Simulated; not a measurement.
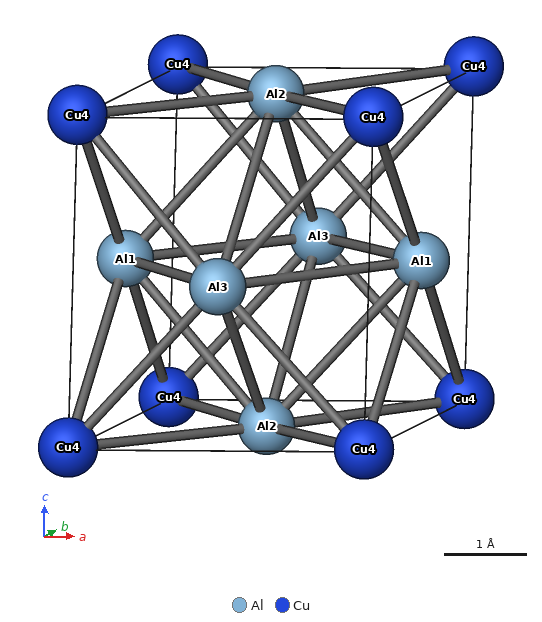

Figure 1. The input geometry of the first run (ball-and-stick view of the cell of the calculation, set on other vectors, seen slightly off an axis; atoms are numbered from 1 in the order of the input).

# Two runs on Al₃Cu

System: Al₃Cu (P1, 4 atoms in the cell).
Method of the first run: DFT PBEsol, scalar-relativistic, plane waves, PAW, no spin polarisation.

The structure derives from a Materials Project entry. Text and figures count atoms from 1; the logs count them from 0 in places.

## Input file, the first run
```yaml
crystal:
  lattice:
    - [3.7619196401, 0.0791503277, 0.1059143944]
    - [0.0791503277, 4.095054318, 0.1790141681]
    - [0.1059143944, 0.1790141681, 3.94707928]
  atoms:
    - { symbol: Al, position: [-0.0099472043, 0.4993727913, 0.5047046538] }
    - { symbol: Al, position: [0.4995310374, 0.001719662, 0.4984817669] }
    - { symbol: Al, position: [0.5065912431, 0.5046097874, 0.0087972916] }
    - { symbol: Cu, position: [0.0038249238, -0.0057022407, -0.0119837124] }
basis:
  ecutwfc: 420
kpoints:
  mp_grid: { grid: [12, 12, 12] }
hamiltonian:
  xc: pbesol
scf:
  occupations: { method: gaussian, width: 0.15 }
output:
  forces: true
  stress: true
  eigenvalues: true
```

Command:
```bash
dft run input.yaml --threads 1 --pin off --max-ram 2560MiB --backend cpu --events-out ev --progress --plain --runs-dir out
```

Hardware: 1 thread of AMD EPYC (Zen 5), 32 GiB of memory available, shared host.

## Output, shortened to warnings, some set-up lines, iterations and results (the first run)
```
Basis set: ecut = 420 eV, 1179 PW (Γ), exchange–correlation on 54×60×54 points (8 copies of the dense FFT grid, shifted against one another)
Symmetry: 1 space group operations
k-points: 868 of 1728 (time reversal used)
Initial density: superposition of atomic densities (neutral atoms: chi_scale 0, normalization atom), corrected by the library's trained network
[...]
SCF iter   1: F=—  HF=-8162.407279 eV  |F-HF|=—  |Δ(HF+E_count)|=         —  Δρ=5.52e-3  dr2=8.47e-3  ethr=1.77e-3  ⟨swp⟩=5.7  Hψ=82492  notcnv=0
SCF iter   2: F=—  HF=-8162.404941 eV  |F-HF|=—  |Δ(HF+E_count)|=   2.34e-3  Δρ=1.11e-3  dr2=1.51e-3  ethr=3.02e-5  ⟨swp⟩=2.6  Hψ=35019  notcnv=0
SCF iter   3: F=—  HF=-8162.404700 eV  |F-HF|=—  |Δ(HF+E_count)|=   2.40e-4  Δρ=8.05e-4  dr2=5.38e-4  ethr=5.40e-6  ⟨swp⟩=1.0  Hψ=15722  notcnv=0
SCF iter   4: F=—  HF=-8162.404544 eV  |F-HF|=—  |Δ(HF+E_count)|=   1.56e-4  Δρ=1.21e-4  dr2=1.94e-5  ethr=1.92e-6  ⟨swp⟩=2.2  Hψ=23294  notcnv=0
SCF iter   5: F=—  HF=-8162.404556 eV  |F-HF|=—  |Δ(HF+E_count)|=   1.17e-5  Δρ=2.74e-5  dr2=8.60e-7  ethr=6.94e-8  ⟨swp⟩=2.3  Hψ=22985  notcnv=0
SCF iter   6: F=-8162.404556 eV  HF=-8162.404556 eV  |F-HF|=4.11e-9  |Δ(HF+E_count)|=   1.53e-7  Δρ=5.20e-6  dr2=1.37e-8  ethr=3.57e-10  ⟨swp⟩=5.3  Hψ=71645  notcnv=0
SCF 1 converged in 6 iterations: F = -8162.404556 eV  dr2 = 1.37e-8
SCF converged after 6 iterations
Free energy (F): -8162.404556 eV
Harris-Foulkes:  -8162.404556 eV  (|F-HF|=4.11e-9)
Internal energy: -8162.387167 eV  (E = F + TS)
E sigma→0 (E₀):  -8162.395862 eV
Entropy (-TS):   -0.017389 eV (-4.347 meV/atom)
Fermi energy:    9.821286 eV
--- Per-component energies (eV) ---
  E_band       = -455.549869
  E_kinetic    = 369.337362
  E_local      = -6053.435448  (includes V_loc(G=0)·N_el)
  E_nonlocal   = 421.417678
  E_hartree    = 2734.597194
  E_xc         = -207.545452
  E_vxc        = -203.262694  (∫ρ·V_xc dr)
  E_paw        = -2989.723543  (= ΣΔE_a)
  E_vpaw       = -458.807611  (= ΣTr[D̂ρ^β])
  E_aug_tail   = 0.000249  (compensation charges beyond the density's cutoff)
  E_ewald      = -2437.298826
  E_core_change = 0.263619  (= ΣΔE_core)
  E_smearing   = -0.017389  (= −TS)
  E_closure    = 0.000000  (closes the sum)
  Σ components = -8162.404556   (vs F -8162.404556, Δ=0.00e0)
--- Forces (eV/Å), atoms counted from 1 ---
  atom   1  Al     0.33001309     0.01947544    -0.03669507
  atom   2  Al    -0.05313678    -0.01255398     0.01505258
  atom   3  Al    -0.21293824     0.00878038    -0.05155202
  atom   4  Cu    -0.06393309    -0.01570537     0.07319005
  max |Σ_I F_I| component: 4.98e-6 eV/Å
--- Stress (GPa, compression-positive) ---
        2.302755      -1.166138      -2.102641
       -1.166138      -5.199956      -1.210684
       -2.102641      -1.210684      -1.345210
  P = ⅓ Tr σ = -1.4141 GPa (-14.141 kbar)
```

For the second run the input was changed thus:
```diff
+  n_extra_bands: 16
+  mixing: { algorithm: broyden, beta: 0.3, ndim: 8 }
```

Predict how the results change.

Both reach the same energy, so the change doesn't alter the result. The SCF takes 9 iterations against 6. On the same kind of shared host the second run took about 1.8 times as long.

## Output, shortened to warnings, some set-up lines, iterations and results (the second run)
```
Basis set: ecut = 420 eV, 1179 PW (Γ), exchange–correlation on 54×60×54 points (8 copies of the dense FFT grid, shifted against one another)
Symmetry: 1 space group operations
k-points: 868 of 1728 (time reversal used)
Initial density: superposition of atomic densities (neutral atoms: chi_scale 0, normalization atom), corrected by the library's trained network
[...]
SCF iter   1: F=—  HF=-8162.407182 eV  |F-HF|=—  |Δ(HF+E_count)|=         —  Δρ=5.28e-3  dr2=7.97e-3  ethr=1.77e-3  ⟨swp⟩=5.8  Hψ=134012  notcnv=0  defer=3334
SCF iter   2: F=—  HF=-8162.405398 eV  |F-HF|=—  |Δ(HF+E_count)|=   1.78e-3  Δρ=1.55e-3  dr2=3.06e-3  ethr=2.85e-5  ⟨swp⟩=2.1  Hψ=39188  notcnv=0  defer=3376  κ⁻¹=1.0e0(r=1)
SCF iter   3: F=—  HF=-8162.405034 eV  |F-HF|=—  |Δ(HF+E_count)|=   3.64e-4  Δρ=1.39e-3  dr2=1.47e-3  ethr=1.09e-5  ⟨swp⟩=1.0  Hψ=18307  notcnv=0  defer=3376  κ⁻¹=1.4e-2(r=2)
SCF iter   4: F=—  HF=-8162.404569 eV  |F-HF|=—  |Δ(HF+E_count)|=   4.65e-4  Δρ=2.00e-4  dr2=1.46e-5  ethr=5.25e-6  ⟨swp⟩=2.2  Hψ=26657  notcnv=0  defer=3376  κ⁻¹=5.2e-5(r=3)
SCF iter   5: F=—  HF=-8162.404561 eV  |F-HF|=—  |Δ(HF+E_count)|=   7.26e-6  Δρ=2.07e-4  dr2=1.81e-5  ethr=5.23e-8  ⟨swp⟩=2.1  Hψ=29771  notcnv=0  defer=3376  κ⁻¹=4.5e-5(r=4)
SCF iter   6: F=—  HF=-8162.404557 eV  |F-HF|=—  |Δ(HF+E_count)|=   4.84e-6  Δρ=3.19e-5  dr2=2.66e-7  ethr=5.23e-8  ⟨swp⟩=2.2  Hψ=26088  notcnv=0  defer=3376  κ⁻¹=2.9e-7(r=5)
SCF iter   7: F=—  HF=-8162.404556 eV  |F-HF|=—  |Δ(HF+E_count)|=   7.61e-7  Δρ=2.98e-5  dr2=2.92e-7  ethr=3.57e-10  ⟨swp⟩=10.3  Hψ=144626  notcnv=0  κ⁻¹=8.7e-8(r=6)
SCF iter   8: F=—  HF=-8162.404556 eV  |F-HF|=—  |Δ(HF+E_count)|=   3.31e-8  Δρ=2.72e-5  dr2=3.05e-7  ethr=9.51e-10  ⟨swp⟩=1.6  Hψ=22239  notcnv=0  κ⁻¹=3.5e-8(r=7)
SCF iter   9: F=-8162.404556 eV  HF=-8162.404556 eV  |F-HF|=3.87e-9  |Δ(HF+E_count)|=   3.72e-8  Δρ=3.32e-6  dr2=2.49e-9  ethr=3.57e-10  ⟨swp⟩=2.7  Hψ=68615  notcnv=0
SCF 1 converged in 9 iterations: F = -8162.404556 eV  dr2 = 2.49e-9
SCF converged after 9 iterations
Stability not checked: this state was not tested for a lower state beside it, because the mixer in use, unlike msr1, does not test its closes by its own steps (another_mixer; see scf.mixing.algorithm and scf.lower_state_search)
Free energy (F): -8162.404556 eV
Harris-Foulkes:  -8162.404556 eV  (|F-HF|=3.87e-9)
Internal energy: -8162.387167 eV  (E = F + TS)
E sigma→0 (E₀):  -8162.395862 eV
Entropy (-TS):   -0.017389 eV (-4.347 meV/atom)
Fermi energy:    9.821277 eV
--- Per-component energies (eV) ---
  E_band       = -455.549963
  E_kinetic    = 369.337668
  E_local      = -6053.433955  (includes V_loc(G=0)·N_el)
  E_nonlocal   = 421.420436
  E_hartree    = 2734.595684
  E_xc         = -207.545506
  E_vxc        = -203.262756  (∫ρ·V_xc dr)
  E_paw        = -2989.726537  (= ΣΔE_a)
  E_vpaw       = -458.806745  (= ΣTr[D̂ρ^β])
  E_aug_tail   = 0.000249  (compensation charges beyond the density's cutoff)
  E_ewald      = -2437.298826
  E_core_change = 0.263619  (= ΣΔE_core)
  E_smearing   = -0.017389  (= −TS)
  E_closure    = 0.000000  (closes the sum)
  Σ components = -8162.404556   (vs F -8162.404556, Δ=0.00e0)
--- Forces (eV/Å), atoms counted from 1 ---
  atom   1  Al     0.33001192     0.01947632    -0.03669474
  atom   2  Al    -0.05314017    -0.01255476     0.01505445
  atom   3  Al    -0.21294039     0.00878188    -0.05155063
  atom   4  Cu    -0.06393263    -0.01570340     0.07319239
  max |Σ_I F_I| component: 1.47e-6 eV/Å
--- Stress (GPa, compression-positive) ---
        2.302725      -1.166129      -2.102635
       -1.166129      -5.199979      -1.210667
       -2.102636      -1.210666      -1.345266
  P = ⅓ Tr σ = -1.4142 GPa (-14.142 kbar)
```

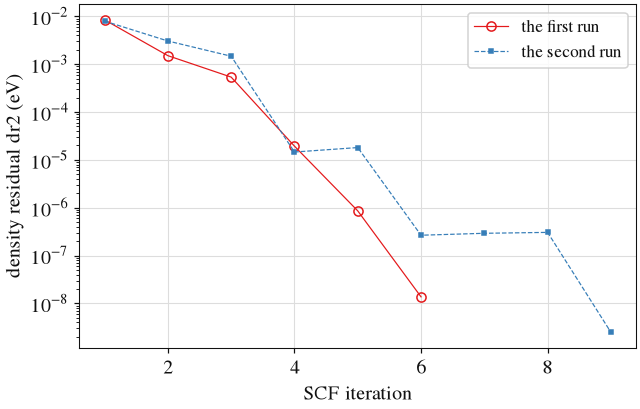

Figure 2. Convergence of the two runs: density residual dr2 against the SCF iteration. The first run takes 6 iterations in all, and the second run takes 9.

## The two runs side by side

```csv
quantity,the first run,the second run
outcome,converged,converged
free energy per atom (eV),−2040.6011,−2040.6011
"energy per atom, smearing taken to zero (eV)",−2040.5990,−2040.5990
gap on the mesh (eV),0.00,0.00
pressure (GPa),−1.41,−1.41
largest force (eV/Å),0.333,0.333
SCF iterations,6,9
irreducible k-points,868,868
plane waves at Γ,1179,1179
wall time (shared host),27 s,49 s
```
